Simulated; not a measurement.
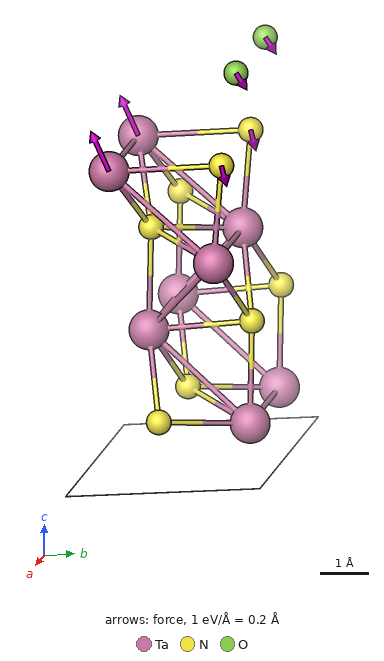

Starting geometry of a slab of composition Ta₄N₄O (cut from the P-6m2 phase) with the computed forces as purple arrows. A ball-and-stick model of the 2 × 1 repeat of the cell, outlined in the plane, without the vacuum, seen slightly off an axis.

Case: O put at a hollow N-N site. The slab is the (1 0 1) face of TaN with O on it. 4 atoms are held fixed.

Method: DFT r2SCAN, scalar-relativistic, plane waves, PAW. Set-up: plane-wave cutoff 500 eV; k-point mesh 10 × 8 × 1; occupations gaussian; smearing width 0.1 eV; no spin polarisation; dipole correction; atoms relaxed in a fixed cell; force threshold 0.03 eV/Å; at most 70 steps.

**What follows when this structure is relaxed?**

It isn't relaxed: the largest force vector, on a Ta atom, is 4.80 eV/Å. The final displacements follow the starting forces only in part (cosine between the two patterns 0.35). The largest move is that of the O atom, 1.70 Å at 83° to the normal (+c side). By element the largest moves are O 1.70 Å, Ta 0.40 Å, N 0.14 Å. The lattice vectors keep their values. Some distances before and after: O–Ta 2.371 → 1.702 Å, N–Ta 2.224 → 2.544 Å, Ta–Ta 2.871 → 3.180 Å, Ta–Ta 2.915 → 3.131 Å. Bond angles that change, for instance: Ta–N–Ta 85.9° → 100.7°, Ta–N–Ta 79.3° → 91.8°, Ta–N–Ta 82.7° → 70.5°. Over 11 geometry steps the energy falls by 4.458 eV per cell of the calculation. Largest force component: 4.4 eV/Å at the start, 0.0082 eV/Å at the end. The run took 17 min on 2 threads of Intel(R) Xeon(R) Platinum 8375C CPU @ 2.90GHz (Ice Lake), with other jobs on the host, peak memory 1.5 GiB.

Limits of the set-up: the periodic images lie only 2.9 Å apart, so the values are limited by the cell's size.
